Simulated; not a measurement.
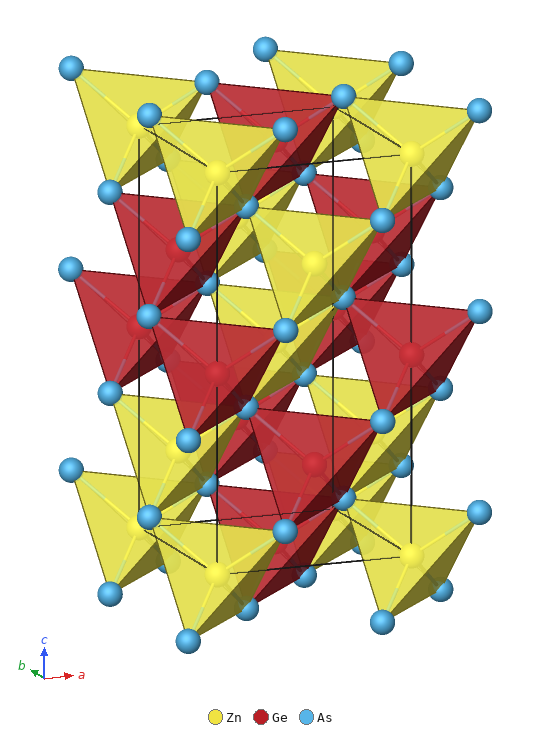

A polyhedral rendering, viewed slightly off an axis. The wireframe shows the conventional unit cell. Some atoms of the next cells are drawn as well.

Sticks mark As–Ge up to 3.08 Å, As–Zn up to 3.07 Å (cut-off distances).

The composition is ZnGeAs2.

> Give the prototype.

Chalcopyrite.

> Which atoms are bonded to As?

Two Zn and two Ge in a tetrahedral arrangement.

> Which atoms are bonded to Ge?

Each Ge has four As in a tetrahedral arrangement.

> Is the bonded network molecular, chain-like, layered or three-dimensional?

The bonds build a three-dimensional framework.

> How are the polyhedra built and linked?

The polyhedra are GeAs4 tetrahedra and ZnAs4 tetrahedra; they share corners.

The structure comes from a structure listed in the Materials Project. Earlier steps of the study may have refined or changed the cell and positions. It was set up as input for a calculation with the program.

Time and hardware: the PBEsol phonon run behind this was stopped at its time limit after 15 min of wall time on 2 threads of AMD EPYC 7R13 (Zen 3), with a peak memory of 5.4 GiB. The host was shared with other jobs. The program was a development build.
